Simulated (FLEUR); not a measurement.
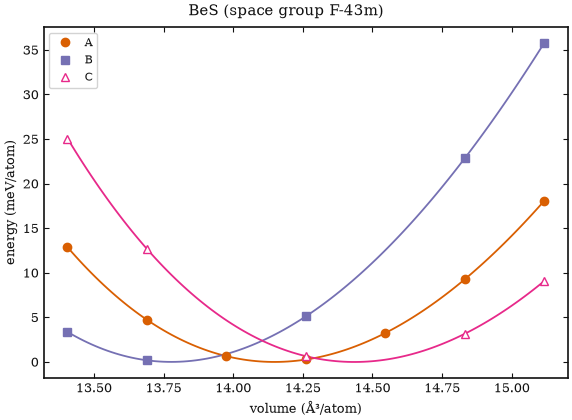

The figure shows the energy against volume, with one curve for each functional, for BeS (space group F-43m). The labels are replaced by letters. In alphabetical order the cases are: LDA; PBEsol; r2SCAN.

Calculation (FLEUR MaX-R8.1 (later development tree)): all-electron LAPW DFT, no spin polarisation; energies at scaled volumes of the given cell, shape and fractions fixed, counted from the fit's minimum, third-order Birch-Murnaghan fit. All runs: no spin polarisation.

k mesh 9×9×9; occupations Fermi–Dirac; smearing width 0.05 eV; potentials all electron.

Which letter stands for which functional?

Answer. A: PBEsol; B: LDA; C: r2SCAN.
